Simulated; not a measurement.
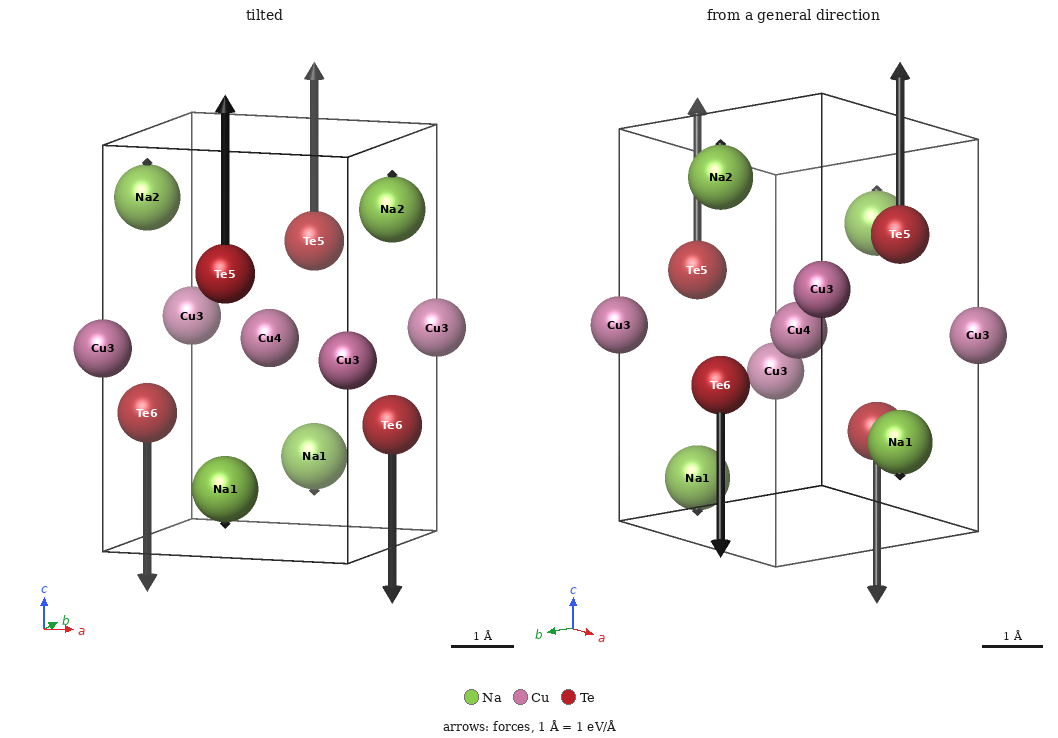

Spheres-only drawing of the structure, looking slightly off an axis and from a general direction. The wireframe shows the simulation cell. The arrows are the computed forces on the atoms.

System: NaCuTe. Method: DFT PBE, scalar-relativistic, plane waves, PAW; 420 eV cutoff, a 6×6×4 mesh of k-points, Gaussian smearing of 0.02 eV, no spin polarisation.

### Judging by the arrows, is the geometry relaxed?

No. The atoms still feel forces of up to about 2.5 eV/Å, far above a usual threshold of 0.01 to 0.03 eV/Å.

### Name the atom under the greatest force.

Te5 and Te6, about 2.5 eV/Å.

The structure comes from a structure as deposited in the Crystallography Open Database. The cell was then strained or its atoms displaced on purpose. The program was used for an electronic-structure calculation on it.

The PBE single point behind this (6 atoms in its input) took 9.8 s of wall time on one thread (processor not recorded). The program was a development build.
